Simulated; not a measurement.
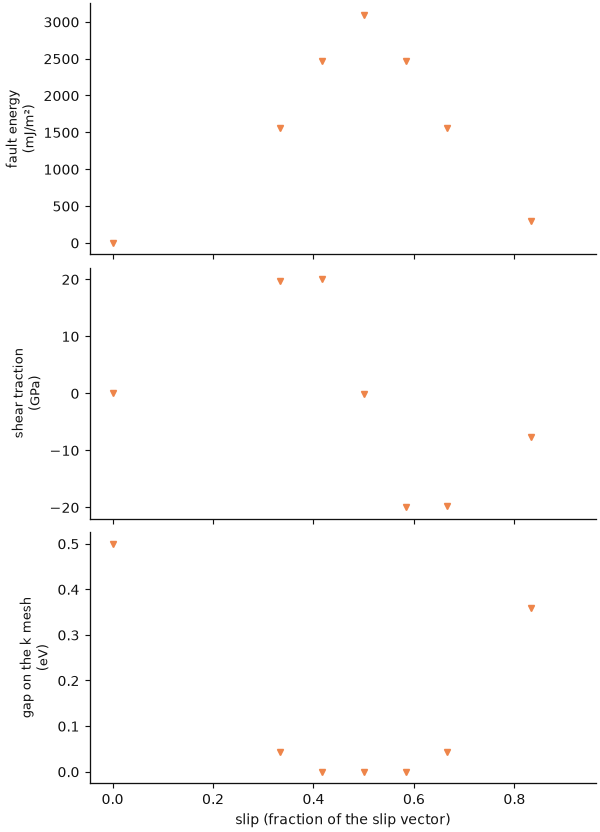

The picture above shows the fault energy, shear traction and gap on the k mesh against slip for SnO, space group P4/nmm (No. 129).

The given structure:
```
CELL_PARAMETERS angstrom
-2.69244 2.69253 0.00000
-2.69244 -2.69253 0.00000
0.00000 0.00000 9.87555
ATOMIC_POSITIONS crystal
Sn 0.00007 0.99993 0.36617
Sn 0.99993 0.00007 0.86617
Sn 0.49993 0.50007 0.63383
Sn 0.50007 0.49993 0.13383
O 0.99990 0.50010 0.75000
O 0.00010 0.49990 0.25000
O 0.49990 0.00010 0.75000
O 0.50010 0.99990 0.25000
```

Computed with an electronic-structure code: rigid slide of a crystal across a plane by tilting cell vector c, one fault a cell, unrelaxed, by plane-wave density functional theory with PAW datasets, free energies less that of the undisturbed cell; scalar-relativistic. Level: r2SCAN, no spin polarisation.

- wave cutoff: 500 eV
- k mesh: 9×9×4
- occupations: Gaussian
- smearing width: 0.03 eV
- k shift: (0, 0, 0) (mesh steps)
- start: relaxed
- height of the cut: 0 (fraction of cell vector c)
- slip vector: (1, 1) (multiples of cell vectors a and b)

The points at slip 0.5833, 0.75 and 0.9167 follow from computed ones by symmetry.

The points at slip 0.0833, 0.1667, 0.2500, 0.7500 and 0.9167 are left out of the plot. What values does the calculation give there?

| slip (fraction of the slip vector) | fault energy (mJ/m²) | shear traction (GPa) | gap on the k mesh (eV) |
| --- | --- | --- | --- |
| 0.0833 | 61.6 | 2.94 | 0.456 |
| 0.1667 | 292.5 | 7.71 | 0.360 |
| 0.2500 | 780.7 | 14.19 | 0.218 |
| 0.7500 | 780.7 | −14.19 | 0.218 |
| 0.9167 | 61.6 | −2.94 | 0.456 |

Caveats: gap closes along the scan on a mesh chosen for the insulator; narrow smearing for a metal; odd k mesh can miss points on the zone edge.

Cost: 9 of the runs behind this (r2SCAN single point; inputs of 8 atoms) took 12 to 31 s of wall time each (median 22 s), on 2 threads of AMD EPYC 9R45 (Zen 5). Launch command: `dft run input.yaml --threads 2 --pin off --max-ram 5120MiB --backend cpu --events-out ev --progress --plain --runs-dir out`. The hosts were shared, so the times are rough. The program was a development build.
